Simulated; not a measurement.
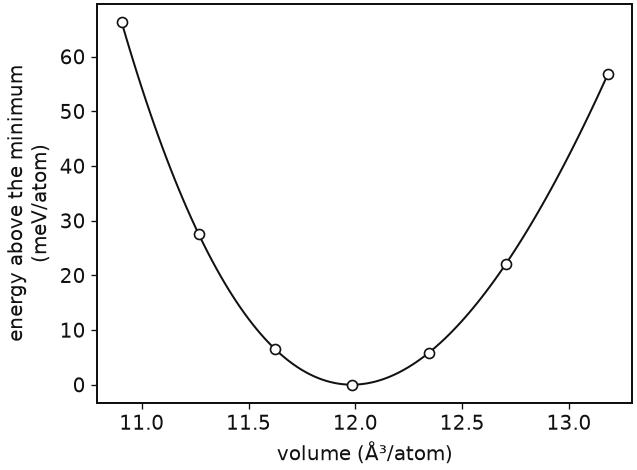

The figure shows the energy above the minimum against volume.

How it was computed, with an electronic-structure code: third-order Birch-Murnaghan fit to density functional energies at scaled volumes of the given relaxed cell, shape and atoms relaxed at each volume (as far as symmetry leaves them free); energies count from the fitted minimum; plane waves with PAW datasets, Γ-centred k mesh. Level: PBEsol, no spin polarisation.

For which of these solids was it computed?
A. Nb₂P₅, Pnma (No. 62)
B. Ni₅Ge₃, C2/c (No. 15)
C. ZrPbO₃, Pnma (No. 62)

B, Ni₅Ge₃: energy above the minimum from 0.0 meV/atom to 66.3 meV/atom, V0 11.98 Å³/atom, B0 183 GPa. The others give: ZrPbO₃, energy above the minimum from 0.0 meV/atom to 129.7 meV/atom, V0 13.92 Å³/atom, B0 167 GPa; Nb₂P₅, energy above the minimum from 0.0 meV/atom to 29.5 meV/atom, V0 15.5 Å³/atom, B0 153 GPa.

For Ni₅Ge₃, limits of the calculation: no spin polarisation, a magnetic state may lie lower.

Timing: 18 of the runs behind this (inputs of 16 to 28 atoms) took 2.4 to 8 min of wall time each (median 4.6 min), on 4 threads of AMD EPYC (Zen 3) or virtual AMD Turin (Zen 5). The hosts were shared, and the program was a development build.
